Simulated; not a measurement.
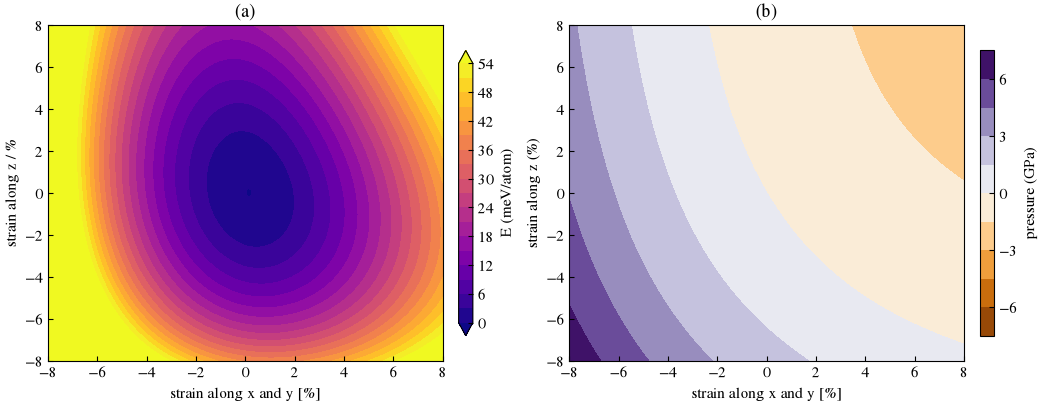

KBr (Fm-3m, No. 225; 2 atoms in the cell). The cell is strained homogeneously, by one strain along x and y and another along z, with fractional coordinates fixed (x, y and z along the cube axes). The first coordinate is: strain along x and y; the second: strain along z. Grid: 5 × 5 points. Points are written as (first, second). Energies: meV/atom, counted from the lowest grid point. The calculation used DFT PBEsol, scalar-relativistic, plane waves, PAW. Settings: cutoff 420 eV, k-mesh 6×6×6, gaussian smearing 0.05 eV, no spin polarisation.

Panel (a) is the energy; panel (b) is the computed pressure, in GPa.

In the figure: filled contours, one colour for all values above the top of the scale. Between grid points the surface is interpolated.

How does the pressure vary over the map, and what is it at the lowest grid point?

It runs from −2.0 GPa at (8 %, 8 %) to 7.2 GPa at (−8 %, −8 %). At the lowest grid point, (0 %, 0 %), it is 0.0 GPa.
